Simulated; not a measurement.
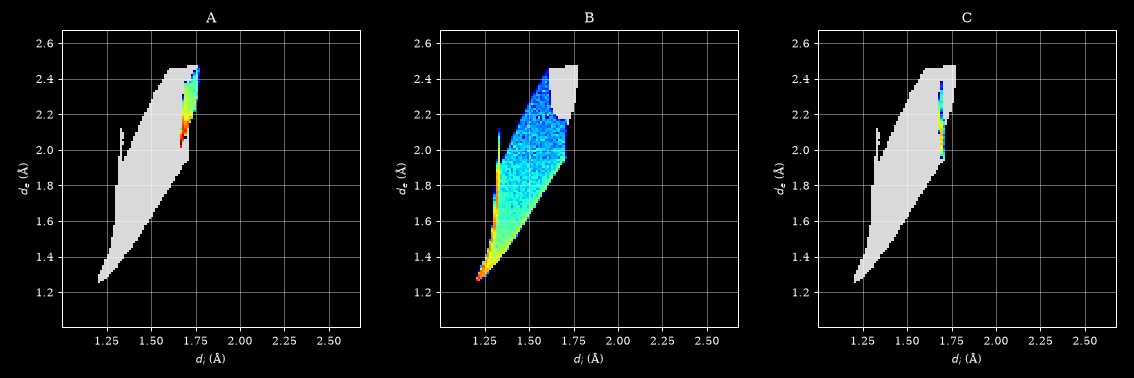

Fingerprint plots of the Hirshfeld surface computed for one CN2 unit (covalently bonded non-metal atoms) in CaCN₂ in space group R-3m, each panel colouring one kind of contact over the whole plot in grey. The kinds are C···C, C···Ca, N···Ca, in shuffled order.

The surface is where the fragment's share of the procrystal density (the sum of the densities of spherically averaged neutral Hartree-Fock atoms) equals one half. d_i and d_e are the distances from the surface to the nearest nucleus inside and outside.

The cell is taken from coordinates from a relaxation with DFT, PBE-D3(BJ), plane waves, PAW.

```
CELL_PARAMETERS angstrom
3.68300 0.00000 0.00000
-1.84150 3.18957 0.00000
0.00000 0.00000 14.95065
ATOMIC_POSITIONS crystal
Ca 0.00000 0.00000 0.00000
C 0.66667 0.33333 0.83333
N 0.66667 0.33333 0.91596
N 0.66667 0.33333 0.75071
Ca 0.66667 0.33333 0.33333
C 0.33333 0.66667 0.16667
N 0.33333 0.66667 0.24929
N 0.33333 0.66667 0.08404
Ca 0.33333 0.66667 0.66667
C 0.00000 0.00000 0.50000
N 0.00000 0.00000 0.58262
N 0.00000 0.00000 0.41738
```

Which panel shows which contact, and what share of the surface does each take?

A: C···C, 22 % of the area, smallest d_i + d_e about 3.7 Å. B: N···Ca, 68 % of the area, smallest d_i + d_e about 2.5 Å. C: C···Ca, 5 % of the area, smallest d_i + d_e about 3.7 Å.

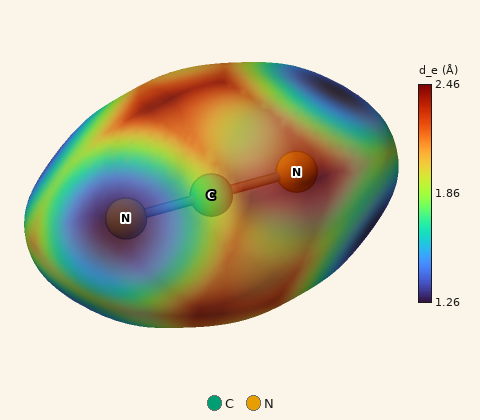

Hirshfeld surface computed for one CN2 unit (covalently bonded non-metal atoms) in CaCN2 in space group R-3m, coloured by d_e.

Run time: the PBE-D3(BJ) relaxation behind this (4 atoms in its input) took 27 s (wall time) on 2 threads of Arm Neoverse V1. Command: `dft run input.yaml --threads 2 --pin off --max-ram 2211MiB --backend cpu --events-out ev --progress --plain --runs-dir out`. The host was shared, so the time is rough. The program was a development build.
